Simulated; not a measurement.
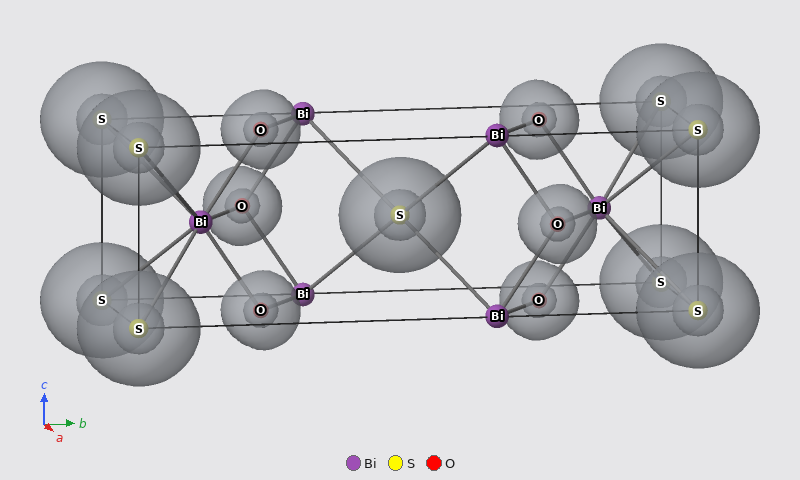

Bi₂SO₂. Isosurface of the ELF at 0.7 (grey), seen slightly off an axis. Core shells and regions of very low density are left out. Sticks mark near contacts.

Space group Pnnm; a structure from a database of computed crystals, not necessarily the ambient phase.

Method: DFT PBEsol, scalar-relativistic, plane waves, PAW.

Core electrons are frozen (PAW), and the valence fields are smoothed inside the atomic spheres.

Question: Describe the localisation domains.

Answer: The ELF exceeds this value in four regions wrapped around O (the valence shell of each) and two regions wrapped around S (the valence shell of each), counted in one cell of 10 atoms. Any copies at cell faces, edges or corners count once. Profiles from the grid: Bi–O (2.28 Å): the ELF peaks at about 0.85 in the valence shell of O, 0.6 Å from its nucleus, and drops to about 0.20 between the two atoms (no shared electron pair shows on this line). Bi–S (3.14 Å): the ELF peaks at about 0.85 in the valence shell of S, 0.8 Å from its nucleus, and drops to about 0.20 between the two atoms.

A run of the PBEsol cell relaxation behind this (10 atoms in its input) took 8.5 min (wall time) on 2 threads of Arm Neoverse V1, with a peak memory of 0.84 GiB. The command was `dft run input.yaml --threads 2 --pin off --max-ram 5120MiB --backend cpu --events-out ev --progress --plain --runs-dir out`. The host was shared, and the program was a development build.
